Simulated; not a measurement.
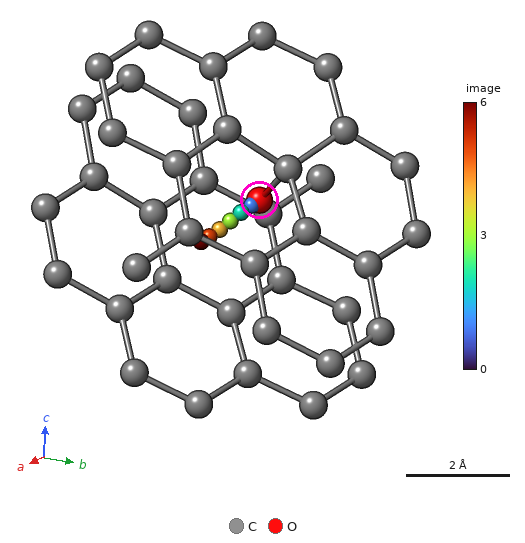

A nudged-elastic-band calculation for a defect cell of composition C$_{32}$O (33 atoms in the cell). Images are numbered from 0 (start) to 6 (end). The start is drawn whole; smaller spheres mark the moving atoms (O) in the later images, joined by lines and coloured by the number of the image. A ball-and-stick model of the atoms within 4.3 Å of the middle of the path, seen slightly off an axis. The moving atom is ringed, with any periodic copies. Bonds to atoms that aren't drawn are left out.

Level of theory: DFT PBE+D3(BJ), scalar-relativistic, plane waves, PAW. Run with plane-wave cutoff 420 eV; k-point mesh 2 × 2 × 2; Gaussian smearing 0.02 eV; 5 movable images; climbing image.

Q: What moves, how far, and at what cost in energy?

A: The O atom travels furthest, 1.48 Å from end to end, along [1 −1 −1], on a path that bends up to 0.11 Å away from the straight line. At the highest image its nearest neighbour (C) is 1.86 Å away, against 1.40 Å at the start, and the surrounding atoms stand up to 0.10 Å off the mean of their end positions. Breaking: C–O (1.40 → 2.52 Å). Forming: C–O (2.52 → 1.40 Å). The barrier is about 1.07 eV in both directions, with image 3 at the top; the ends have the same energy. The band converged in 5 iterations, with a climbing image at the top.

Limits of the set-up: the periodic images lie only 6.6 Å apart, so the values are limited by the cell's size.

The run took 41 s on 4 threads of AMD EPYC 9R45 96-Core Processor (Zen 5) (shared host), peak memory 1.4 GiB.
